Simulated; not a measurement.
**Geometry relaxation, with input and output: LiW4S8 (charge +1) (part 1 of 3)**

LiW4S8 (defect cell, 13 atoms in the cell, total charge +1), computed with DFT PBE, scalar-relativistic, plane waves, PAW, PAW set soft_1, no spin polarisation.

The structure derives from a Materials Project entry.

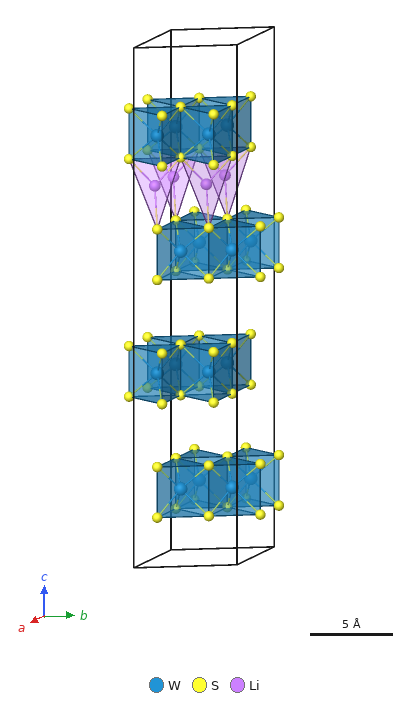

Fig. 1: The structure as given in the input (polyhedral view of the 2 × 2 repeat of the cell, with the vacuum cut short, seen slightly off an axis; polyhedra are completed across the faces of the cell).

**Input**
```yaml
crystal:
  lattice:
    - [3.1879684138, 0.0, 0.0]
    - [-1.5939842069, 2.7608616328, 0.0]
    - [0.0, 0.0, 37.7502870731]
  atoms:
    - { symbol: W, position: [0.6666666667, 0.3333333334, 0.4023827661] }
    - { symbol: W, position: [0.6666666667, 0.3333333334, 0.793460826] }
    - { symbol: W, position: [0.3333333333, 0.6666666666, 0.206539174] }
    - { symbol: W, position: [0.3333333333, 0.6666666666, 0.5976172339] }
    - { symbol: S, position: [0.6666666667, 0.3333333334, 0.1649205796] }
    - { symbol: S, position: [0.6666666667, 0.3333333334, 0.5560000554] }
    - { symbol: S, position: [0.3333333333, 0.6666666666, 0.3607654173] }
    - { symbol: S, position: [0.3333333333, 0.6666666666, 0.7518408643] }
    - { symbol: S, position: [0.6666666667, 0.3333333334, 0.2481591357] }
    - { symbol: S, position: [0.6666666667, 0.3333333334, 0.6392345827] }
    - { symbol: S, position: [0.3333333333, 0.6666666666, 0.4439999446] }
    - { symbol: S, position: [0.3333333333, 0.6666666666, 0.8350794204] }
    - { symbol: Li, position: [0.3333333333, 0.1666666666, -0.293460826] }
total_charge: 1
basis:
  ecutwfc: 420
kpoints:
  mp_grid: { grid: [9, 9, 1] }
hamiltonian:
  xc: pbe
  pseudopotentials: { kind: paw, paw: { folder: soft_1 } }
scf:
  occupations: { method: gaussian, width: 0.05 }
output:
  forces: true
  stress: true
  eigenvalues: true
  write_density: true
  write_potential: true
  elf: true
  volumetric_format: npy
relax:
  adjacent_minimum: "off"
  f_tol: 0.03
  max_steps: 40
```

Hardware: 4 threads of AMD EPYC (Zen 3), 32 GiB of memory available, shared host.

Run as:
```bash
dft run input.yaml --threads 4 --pin off --max-ram 8192MiB --backend cpu --events-out ev --progress --plain --runs-dir out
```

**The program's output**
```
Warning: output.stress: scf.convergence.dr2_threshold = 1e-7 eV (the SCF's general default) is looser than the 1.3e-9 eV advised for a printed stress (1e-10 eV for each atom of the cell: 13). What an SCF threshold leaves in a stress goes as its square root, and in the free energy as the threshold itself, and one threshold admits the most on a small cell: of the crystals measured, under no hybrid functional and no lock of the moments, on runs that ended without the residual-converged pass, on stresses that held no estimate of that error, the worst erred by over 100 MPa in a component at 1e-7 eV an atom and by under 5 at 1e-10. Every solve of this run answers to scf.convergence.dr2_threshold, and the tensor of one is reported: a single SCF on the reported geometry and on this run's grids (its basis.xc_grid and basis.ecutrho_ratio typed), with scf.convergence.dr2_threshold at 1.3e-9 eV or tighter, prints it and tightens no other solve. Else set scf.convergence.dr2_threshold to 1.3e-9 eV or tighter. The threshold is an SCF's pass mark: one that does not reach it within its budget of iterations ends unconverged, or closes short of it on a stop that the run arms, and scf.convergence.dr2_threshold's page says what that costs each kind of run
Engine: dft, x86_64-unknown-linux-gnu
Pseudopotentials: kind: paw
Pseudopotential: W, paw, valence charge 14, recommended cutoff 420 eV (normal), [file]
Pseudopotential: S, paw, valence charge 6, recommended cutoff 420 eV (normal), [file]
Pseudopotential: Li, paw, valence charge 3, recommended cutoff 420 eV (normal), [file]
Functional definition: PBE
  parameter kappa = 0.804
  parameter beta = 0.06672455060314922
  exchange = pbe_x(kappa = kappa, mu = beta*pi^2/3)
  correlation = pbe_c(beta = beta)
Crystal: 13 atoms, lattice volume = 332.261 Å³
Basis set: ecut = 420 eV, 6547 PW (Γ), exchange–correlation on 48×48×512 points (8 copies of the dense FFT grid, shifted against one another)
Bands: 66, of which v1, the nominal top of the filled ones, is band 53 counted from 1 (52 counted from 0)
Symmetry: 2 space group operations
Space group: Cm (ITA 8), of the structure as read, at distance tolerance 6.9e-5 Å
k-points: 25 of 81 (time reversal used)
Non-local potential: W, projectors of the file, l = 0: 3, l = 1: 2, l = 2: 2, l = 3: 1
Non-local potential: S, projectors of the file, l = 0: 2, l = 1: 2, l = 2: 1
Non-local potential: Li, projectors of the file, l = 0: 3, l = 1: 2, l = 2: 1
PAW form: soft (Blöchl's): semilocal exchange-correlation on the pseudo side does not see the compensation charge
PAW one-centre angular grid: W, 590 points (default); XC on 64 Gauss nodes
PAW one-centre angular grid: S, 110 points (default); XC on 64 Gauss nodes
PAW one-centre angular grid: Li, 110 points (default); XC on 96 Gauss nodes
Initial wavefunctions: pseudopotential atomic-orbital guess
Functional: x = pbe(κ = 0.804, μ = 0.2195149727645171), c = pbe(β = 0.06672455060314922)
SCF iter   1: F=—  HF=-49046.770793 eV  |F-HF|=—  |Δ(HF+E_count)|=         —  Δρ=1.77e-1  dr2=7.93e3  ethr=3.10e-3  ⟨swp⟩=21.2  Hψ=13890  notcnv=0  defer=16
preconditioner: auto → LDOS  [metal: Δε(μ)=0.061 eV  Ē_g=9.227 eV  σ=0.050 eV  W_gap=0.46  n_scr=26 (ndim 8)  ℏωp=17.3 eV  f_vac=0.297  D(μ)=4.97/eV (n_scr^D=18)  β→1.0]
SCF iter   2: F=—  HF=-52413.628284 eV  |F-HF|=—  |Δ(HF+E_count)|=    3.37e3  Δρ=7.99e-1  dr2=2.21e5  ethr=3.10e-3  ⟨swp⟩=37.3  Hψ=64113  notcnv=0  defer=243  recentre
SCF iter   3: F=—  HF=-49018.618350 eV  |F-HF|=—  |Δ(HF+E_count)|=    3.40e3  Δρ=1.34e-1  dr2=5.51e3  ethr=3.10e-3  ⟨swp⟩=24.7  Hψ=38154  notcnv=0  defer=174
SCF iter   4: F=—  HF=-48998.950971 eV  |F-HF|=—  |Δ(HF+E_count)|=    1.97e1  Δρ=7.83e-2  dr2=9.25e2  ethr=3.10e-3  ⟨swp⟩=12.2  Hψ=7725  notcnv=0  defer=175
SCF iter   5: F=—  HF=-48994.726174 eV  |F-HF|=—  |Δ(HF+E_count)|=    4.22e0  Δρ=6.66e-2  dr2=6.53e2  ethr=3.10e-3  ⟨swp⟩=14.6  Hψ=9088  notcnv=0  defer=176
SCF iter   6: F=—  HF=-48990.756649 eV  |F-HF|=—  |Δ(HF+E_count)|=    3.97e0  Δρ=3.40e-2  dr2=4.00e1  ethr=3.10e-3  ⟨swp⟩=9.9  Hψ=5432  notcnv=0  defer=135
SCF iter   7: F=—  HF=-48985.770202 eV  |F-HF|=—  |Δ(HF+E_count)|=    4.99e0  Δρ=2.95e-2  dr2=1.66e1  ethr=3.10e-3  ⟨swp⟩=8.7  Hψ=5075  notcnv=0  defer=138
SCF iter   8: F=—  HF=-48983.306186 eV  |F-HF|=—  |Δ(HF+E_count)|=    2.46e0  Δρ=2.49e-2  dr2=1.65e1  ethr=3.10e-3  ⟨swp⟩=5.8  Hψ=3326  notcnv=0  defer=130
SCF iter   9: F=—  HF=-48981.360946 eV  |F-HF|=—  |Δ(HF+E_count)|=    1.95e0  Δρ=2.13e-2  dr2=1.00e1  ethr=3.10e-3  ⟨swp⟩=8.0  Hψ=4449  notcnv=0  defer=133
SCF iter  10: F=—  HF=-48980.516858 eV  |F-HF|=—  |Δ(HF+E_count)|=   8.44e-1  Δρ=1.44e-2  dr2=8.52e0  ethr=3.10e-3  ⟨swp⟩=8.4  Hψ=4600  notcnv=0  defer=140
SCF iter  11: F=—  HF=-48980.223457 eV  |F-HF|=—  |Δ(HF+E_count)|=   2.93e-1  Δρ=6.79e-3  dr2=4.80e0  ethr=3.10e-3  ⟨swp⟩=6.6  Hψ=3336  notcnv=0  defer=146
SCF iter  12: F=—  HF=-48980.174368 eV  |F-HF|=—  |Δ(HF+E_count)|=   4.91e-2  Δρ=4.55e-3  dr2=1.91e0  ethr=3.10e-3  ⟨swp⟩=4.0  Hψ=2094  notcnv=0  defer=126
SCF iter  13: F=—  HF=-48980.145005 eV  |F-HF|=—  |Δ(HF+E_count)|=   2.94e-2  Δρ=2.97e-3  dr2=1.06e0  ethr=1.80e-3  ⟨swp⟩=2.8  Hψ=2109  notcnv=0  defer=124
SCF iter  14: F=—  HF=-48980.110058 eV  |F-HF|=—  |Δ(HF+E_count)|=   3.49e-2  Δρ=3.24e-3  dr2=8.56e-1  ethr=1.00e-3  ⟨swp⟩=3.9  Hψ=2083  notcnv=0  defer=136
SCF iter  15: F=—  HF=-48980.094730 eV  |F-HF|=—  |Δ(HF+E_count)|=   1.53e-2  Δρ=2.35e-3  dr2=5.83e-1  ethr=8.08e-4  ⟨swp⟩=4.4  Hψ=2660  notcnv=0  defer=123
SCF iter  16: F=—  HF=-48980.073823 eV  |F-HF|=—  |Δ(HF+E_count)|=   2.09e-2  Δρ=1.67e-3  dr2=2.36e-1  ethr=5.50e-4  ⟨swp⟩=4.6  Hψ=2186  notcnv=0  defer=144
SCF iter  17: F=—  HF=-48980.069838 eV  |F-HF|=—  |Δ(HF+E_count)|=   3.99e-3  Δρ=1.77e-3  dr2=2.36e-1  ethr=2.22e-4  ⟨swp⟩=4.2  Hψ=2377  notcnv=0  defer=149
SCF iter  18: F=—  HF=-48980.071031 eV  |F-HF|=—  |Δ(HF+E_count)|=   1.19e-3  Δρ=2.43e-3  dr2=8.53e-1  ethr=2.22e-4  ⟨swp⟩=3.3  Hψ=1960  notcnv=0  defer=149  recentre
SCF iter  19: F=—  HF=-48980.065942 eV  |F-HF|=—  |Δ(HF+E_count)|=   5.09e-3  Δρ=7.90e-4  dr2=1.10e-1  ethr=2.22e-4  ⟨swp⟩=2.8  Hψ=1715  notcnv=0  defer=139
SCF iter  20: F=—  HF=-48980.064872 eV  |F-HF|=—  |Δ(HF+E_count)|=   1.07e-3  Δρ=3.06e-4  dr2=2.39e-2  ethr=1.03e-4  ⟨swp⟩=1.6  Hψ=1854  notcnv=0  defer=138
SCF iter  21: F=—  HF=-48980.064684 eV  |F-HF|=—  |Δ(HF+E_count)|=   1.88e-4  Δρ=1.70e-4  dr2=3.64e-3  ethr=2.25e-5  ⟨swp⟩=1.5  Hψ=1667  notcnv=0  defer=137
SCF iter  22: F=—  HF=-48980.064557 eV  |F-HF|=—  |Δ(HF+E_count)|=   1.26e-4  Δρ=1.02e-4  dr2=3.92e-4  ethr=3.44e-6  ⟨swp⟩=1.8  Hψ=1705  notcnv=0  defer=137
SCF iter  23: F=—  HF=-48980.064563 eV  |F-HF|=—  |Δ(HF+E_count)|=   5.45e-6  Δρ=6.24e-5  dr2=2.18e-4  ethr=3.70e-7  ⟨swp⟩=2.4  Hψ=2193  notcnv=0  defer=137
SCF iter  24: F=—  HF=-48980.064558 eV  |F-HF|=—  |Δ(HF+E_count)|=   4.61e-6  Δρ=4.53e-5  dr2=4.05e-4  ethr=2.06e-7  ⟨swp⟩=1.7  Hψ=1665  notcnv=0  defer=137
SCF iter  25: F=—  HF=-48980.064556 eV  |F-HF|=—  |Δ(HF+E_count)|=   2.06e-6  Δρ=2.19e-5  dr2=7.59e-5  ethr=2.06e-7  ⟨swp⟩=1.3  Hψ=1534  notcnv=0  defer=136
SCF iter  26: F=-48980.064553 eV  HF=-48980.064557 eV  |F-HF|=3.37e-6  |Δ(HF+E_count)|=   4.90e-7  Δρ=9.21e-6  dr2=3.57e-6  ethr=2.12e-8  ⟨swp⟩=42.6  Hψ=27030  notcnv=0
SCF 1 converged in 26 iterations: F = -48980.064553 eV  dr2 = 3.57e-6
  greatest PAW one-centre occupation: 1.000 electrons in one spin orbital (limit 2), on the Li atom at site 12 (counted from 0), in its partial waves of l = 0
relax step   1: F+E_penalty+E_count = -48980.06455328 eV  Δ(F+E_penalty+E_count) = +0.000e0 eV  max|allowed force component| = 6.131e-1 eV/Å  Δτ_max = 0.0000 Å  (26 SCF iters, dr2 threshold 2.25e-5 eV, accepted)
Initial density: handed on by an earlier stage of this run
Initial wavefunctions: those handed on with the density
SCF iter   1: F=—  HF=-48980.529503 eV  |F-HF|=—  |Δ(HF+E_count)|=         —  Δρ=1.51e-2  dr2=2.24e1  ethr=3.10e-3  ⟨swp⟩=6.4  Hψ=5359  notcnv=0  defer=27
preconditioner: auto → LDOS  [insulator: Δε(μ)=0.062 eV  Ē_g=8.092 eV  σ=0.050 eV  W_gap=0.62  n_scr=26 (ndim 8)  ℏωp=17.3 eV  f_vac=0.318  D(μ)=2.43/eV (n_scr^D=12)  ε∞_Penn≈5.6  β→1.0]
SCF iter   2: F=—  HF=-49021.534724 eV  |F-HF|=—  |Δ(HF+E_count)|=    4.10e1  Δρ=1.22e-1  dr2=4.36e3  ethr=3.10e-3  ⟨swp⟩=4.6  Hψ=3822  notcnv=0  defer=125  recentre
SCF iter   3: F=—  HF=-48980.411686 eV  |F-HF|=—  |Δ(HF+E_count)|=    4.11e1  Δρ=1.32e-2  dr2=1.34e1  ethr=3.10e-3  ⟨swp⟩=4.1  Hψ=4114  notcnv=0  defer=101
SCF iter   4: F=—  HF=-48980.306458 eV  |F-HF|=—  |Δ(HF+E_count)|=   1.05e-1  Δρ=1.02e-2  dr2=6.95e0  ethr=3.10e-3  ⟨swp⟩=1.1  Hψ=1906  notcnv=0  defer=90
SCF iter   5: F=—  HF=-48980.269745 eV  |F-HF|=—  |Δ(HF+E_count)|=   3.67e-2  Δρ=7.88e-3  dr2=3.13e0  ethr=3.10e-3  ⟨swp⟩=2.4  Hψ=1894  notcnv=0  defer=94
SCF iter   6: F=—  HF=-48980.214838 eV  |F-HF|=—  |Δ(HF+E_count)|=   5.49e-2  Δρ=4.09e-3  dr2=7.52e-1  ethr=2.96e-3  ⟨swp⟩=1.4  Hψ=1894  notcnv=0  defer=101
SCF iter   7: F=—  HF=-48980.206269 eV  |F-HF|=—  |Δ(HF+E_count)|=   8.57e-3  Δρ=2.27e-3  dr2=2.19e-1  ethr=7.09e-4  ⟨swp⟩=1.7  Hψ=2019  notcnv=0  defer=158
SCF iter   8: F=—  HF=-48980.204159 eV  |F-HF|=—  |Δ(HF+E_count)|=   2.11e-3  Δρ=1.51e-3  dr2=2.14e-1  ethr=2.07e-4  ⟨swp⟩=1.8  Hψ=1903  notcnv=0  defer=170
SCF iter   9: F=—  HF=-48980.201400 eV  |F-HF|=—  |Δ(HF+E_count)|=   2.76e-3  Δρ=8.04e-4  dr2=1.29e-1  ethr=2.02e-4  ⟨swp⟩=1.3  Hψ=1777  notcnv=0  defer=167
SCF iter  10: F=—  HF=-48980.200159 eV  |F-HF|=—  |Δ(HF+E_count)|=   1.24e-3  Δρ=8.27e-4  dr2=9.39e-2  ethr=1.22e-4  ⟨swp⟩=1.5  Hψ=1707  notcnv=0  defer=161
SCF iter  11: F=—  HF=-48980.199986 eV  |F-HF|=—  |Δ(HF+E_count)|=   1.73e-4  Δρ=4.59e-4  dr2=1.67e-2  ethr=8.86e-5  ⟨swp⟩=1.2  Hψ=1572  notcnv=0  defer=163
SCF iter  12: F=—  HF=-48980.199698 eV  |F-HF|=—  |Δ(HF+E_count)|=   2.87e-4  Δρ=1.74e-4  dr2=2.60e-3  ethr=1.58e-5  ⟨swp⟩=1.5  Hψ=1733  notcnv=0  defer=163
SCF iter  13: F=—  HF=-48980.199657 eV  |F-HF|=—  |Δ(HF+E_count)|=   4.15e-5  Δρ=1.06e-4  dr2=4.13e-4  ethr=2.45e-6  ⟨swp⟩=2.1  Hψ=2055  notcnv=0  defer=163
SCF iter  14: F=—  HF=-48980.199651 eV  |F-HF|=—  |Δ(HF+E_count)|=   5.81e-6  Δρ=8.41e-5  dr2=4.30e-4  ethr=3.89e-7  ⟨swp⟩=1.6  Hψ=1738  notcnv=0  defer=163
SCF iter  15: F=—  HF=-48980.199644 eV  |F-HF|=—  |Δ(HF+E_count)|=   7.18e-6  Δρ=5.32e-5  dr2=2.75e-4  ethr=3.89e-7  ⟨swp⟩=1.5  Hψ=1540  notcnv=0  defer=163
SCF iter  16: F=-48980.199636 eV  HF=-48980.199642 eV  |F-HF|=6.39e-6  |Δ(HF+E_count)|=   1.57e-6  Δρ=1.80e-5  dr2=7.34e-6  ethr=2.22e-8  ⟨swp⟩=26.5  Hψ=20886  notcnv=0
SCF 2 converged in 16 iterations: F = -48980.199636 eV  dr2 = 7.34e-6
  Residual-converged pass: ⟨swp⟩=1.0  Hψ=1751  notcnv=0  max |occ|·‖R‖ = 7.0e-9 eV (tolerance 1.0e-8 eV)  dr2=7.34e-6  dr2_onsite=1.92e-8  max |Δocc| = 9.3e-11
relax step   2: F+E_penalty+E_count = -48980.19963590 eV  Δ(F+E_penalty+E_count) = -1.351e-1 eV  max|allowed force component| = 5.013e-1 eV/Å  Δτ_max = 0.1949 Å  (16 SCF iters, dr2 threshold 2.35e-5 eV, accepted)
[... from here on the SCF iterations and repeated set-up lines of each step are left out, up to the last step ...]
SCF 3 converged in 14 iterations: F = -48980.282292 eV  dr2 = 1.53e-5
relax step   3: F+E_penalty+E_count = -48980.28229150 eV  Δ(F+E_penalty+E_count) = -8.266e-2 eV  max|allowed force component| = 2.042e-1 eV/Å  Δτ_max = 0.1934 Å  (14 SCF iters, dr2 threshold 1.57e-5 eV, accepted)
SCF 4 converged in 22 iterations: F = -48980.337102 eV  dr2 = 8.12e-7
relax step   4: F+E_penalty+E_count = -48980.33710188 eV  Δ(F+E_penalty+E_count) = -5.481e-2 eV  max|allowed force component| = 1.236e-1 eV/Å  Δτ_max = 0.1950 Å  (22 SCF iters, dr2 threshold 6.92e-6 eV, accepted)
SCF 5 converged in 19 iterations: F = -48980.383500 eV  dr2 = 1.38e-7
relax step   5: F+E_penalty+E_count = -48980.38349957 eV  Δ(F+E_penalty+E_count) = -4.640e-2 eV  max|allowed force component| = 1.258e-1 eV/Å  Δτ_max = 0.1924 Å  (19 SCF iters, dr2 threshold 2.54e-6 eV, accepted)
SCF 6 converged in 15 iterations: F = -48980.421887 eV  dr2 = 1.79e-7
relax step   6: F+E_penalty+E_count = -48980.42188737 eV  Δ(F+E_penalty+E_count) = -3.839e-2 eV  max|allowed force component| = 7.579e-2 eV/Å  Δτ_max = 0.1904 Å  (15 SCF iters, dr2 threshold 5.80e-6 eV, accepted)
SCF 7 converged in 17 iterations: F = -48980.460941 eV  dr2 = 6.56e-8
relax step   7: F+E_penalty+E_count = -48980.46094110 eV  Δ(F+E_penalty+E_count) = -3.905e-2 eV  max|allowed force component| = 6.418e-2 eV/Å  Δτ_max = 0.1904 Å  (17 SCF iters, dr2 threshold 2.09e-6 eV, accepted)
SCF 8 converged in 20 iterations: F = -48980.496491 eV  dr2 = 4.24e-9
relax step   8: F+E_penalty+E_count = -48980.49649097 eV  Δ(F+E_penalty+E_count) = -3.555e-2 eV  max|allowed force component| = 3.755e-2 eV/Å  Δτ_max = 0.1961 Å  (20 SCF iters, dr2 threshold 1.50e-6 eV, accepted)
SCF 9 converged in 26 iterations: F = -48980.528835 eV  dr2 = 1.40e-8
relax step   9: F+E_penalty+E_count = -48980.52883544 eV  Δ(F+E_penalty+E_count) = -3.234e-2 eV  max|allowed force component| = 5.119e-2 eV/Å  Δτ_max = 0.1946 Å  (26 SCF iters, accepted)
SCF 10 converged in 41 iterations: F = -48980.558245 eV  dr2 = 1.85e-8
relax step  10: F+E_penalty+E_count = -48980.55824528 eV  Δ(F+E_penalty+E_count) = -2.941e-2 eV  max|allowed force component| = 9.340e-2 eV/Å  Δτ_max = 0.1956 Å  (41 SCF iters, accepted)
SCF 11 converged in 27 iterations: F = -48980.585460 eV  dr2 = 2.82e-6
relax step  11: F+E_penalty+E_count = -48980.58546031 eV  Δ(F+E_penalty+E_count) = -2.722e-2 eV  max|allowed force component| = 7.502e-2 eV/Å  Δτ_max = 0.1974 Å  (27 SCF iters, dr2 threshold 8.72e-6 eV, accepted)
SCF 12 converged in 28 iterations: F = -48980.610159 eV  dr2 = 4.88e-7
relax step  12: F+E_penalty+E_count = -48980.61015868 eV  Δ(F+E_penalty+E_count) = -2.470e-2 eV  max|allowed force component| = 2.311e-2 eV/Å  Δτ_max = 0.1937 Å  (28 SCF iters, dr2 threshold 3.63e-6 eV, accepted)
SCF 13 converged in 5 iterations: F = -48980.610159 eV  dr2 = 7.55e-9
relax step  13: F+E_penalty+E_count = -48980.61015908 eV  Δ(F+E_penalty+E_count) = -4.009e-7 eV  max|allowed force component| = 2.310e-2 eV/Å  Δτ_max = 0.0000 Å  (5 SCF iters, accepted)
SCF 14 converged in 30 iterations: F = -48980.631786 eV  dr2 = 1.02e-9
relax step  14: F+E_penalty+E_count = -48980.63178626 eV  Δ(F+E_penalty+E_count) = -2.163e-2 eV  max|allowed force component| = 1.857e-2 eV/Å  Δτ_max = 0.1946 Å  (30 SCF iters, accepted)
SCF 15 converged in 14 iterations: F = -48980.650370 eV  dr2 = 8.86e-8
relax step  15: F+E_penalty+E_count = -48980.65037013 eV  Δ(F+E_penalty+E_count) = -1.858e-2 eV  max|allowed force component| = 1.546e-2 eV/Å  Δτ_max = 0.1945 Å  (14 SCF iters, accepted)
```

Time and hardware: the PBE relaxation behind this (13 atoms in its input) needed 6.3 min on 4 threads of AMD EPYC 7R13 (Zen 3). The machine was shared, so the time is rough. The program was a development build.
